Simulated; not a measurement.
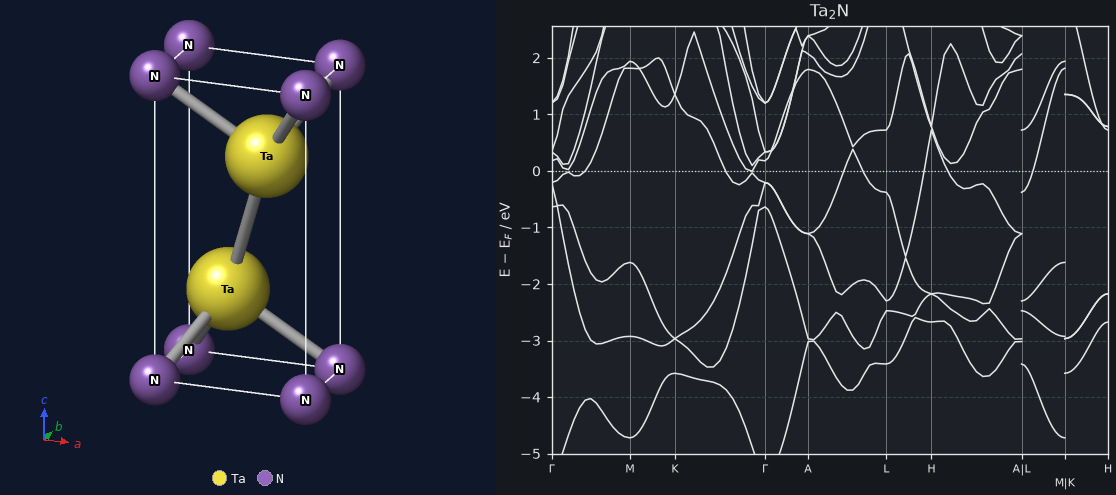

Band structure, beside the structure. Energies are counted from the Fermi level.

Structure: CdI2-type Ta₂N, space group P-3m1, 3 atoms in the cell; a = 3.113 Å, c = 4.870 Å (hexagonal axes).

Method: r2SCAN, built-in PAW, no spin polarisation, no spin-orbit coupling, 10×10×6 k mesh, 500 eV cutoff, Fermi-Dirac smearing of 0.05 eV.

Q: Does this material conduct, going by its bands?

A: A metal: bands cross the Fermi level along this path.

Spin-orbit coupling is left out, which matters for Ta. The PAW data sets were made with another functional. The cell is at −5 GPa in this functional. The cell comes from a database of computed structures, and whether it is the stable form of this composition wasn't checked. Bands are joined in order of energy, so crossings between the computed points show as kinks or gaps.

Run time: the r2SCAN band structure behind this (3 atoms in its input) took 8.5 s of wall time on 2 threads of Arm Neoverse V1, with a peak memory of 0.44 GiB. The host was shared, so the time is rough. The program was a development build.
